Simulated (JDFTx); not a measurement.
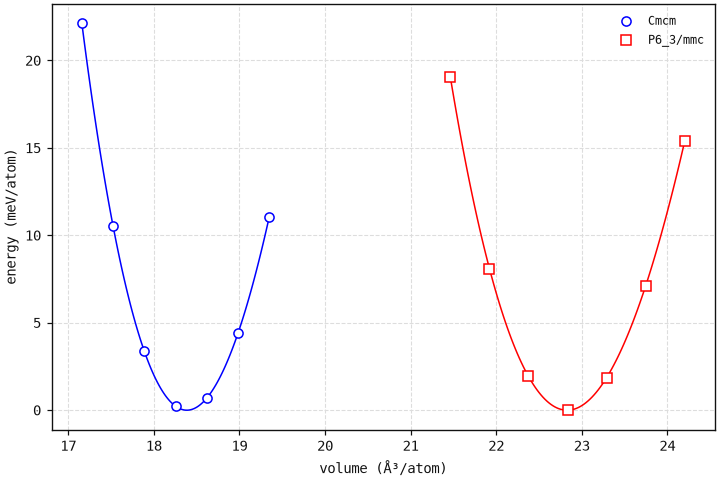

The picture above shows the energy against volume, with one curve for each structure, for Ge. Each energy curve has its own zero, so the curves don't rank the structures.

How it was computed, with JDFTx 1.7.0 (patched build): plane-wave DFT, no spin polarisation; energies at scaled volumes of the given cell, shape and fractions fixed, counted from the fit's minimum, third-order Birch-Murnaghan fit. Level: PBEsol.

- occupations: Fermi–Dirac
- smearing width: 0.05 eV
- potentials: PseudoDojo SR PBEsol 0.4.1 standard
- wave cutoff: 1061 eV
- density cutoff: 8490 eV

Settings that differ: Cmcm: k mesh 10×10×6; P6_3/mmc: k mesh 8×8×4.

The numbers behind the figure:

Cmcm:
```json
{"volume (Å³/atom)": "17.16", "energy (meV/atom)": "22.12"}
{"volume (Å³/atom)": "17.52", "energy (meV/atom)": "10.52"}
{"volume (Å³/atom)": "17.89", "energy (meV/atom)": "3.37"}
{"volume (Å³/atom)": "18.25", "energy (meV/atom)": "0.23"}
{"volume (Å³/atom)": "18.62", "energy (meV/atom)": "0.69"}
{"volume (Å³/atom)": "18.98", "energy (meV/atom)": "4.42"}
{"volume (Å³/atom)": "19.35", "energy (meV/atom)": "11.06"}
```

P6_3/mmc:
```json
{"volume (Å³/atom)": "21.46", "energy (meV/atom)": "19.06"}
{"volume (Å³/atom)": "21.92", "energy (meV/atom)": "8.08"}
{"volume (Å³/atom)": "22.38", "energy (meV/atom)": "1.94"}
{"volume (Å³/atom)": "22.83", "energy (meV/atom)": "0.03"}
{"volume (Å³/atom)": "23.29", "energy (meV/atom)": "1.85"}
{"volume (Å³/atom)": "23.75", "energy (meV/atom)": "7.10"}
{"volume (Å³/atom)": "24.20", "energy (meV/atom)": "15.41"}
```

Note: shape and atomic fractions are frozen while scaling, which makes layered, chain and framework solids too stiff.
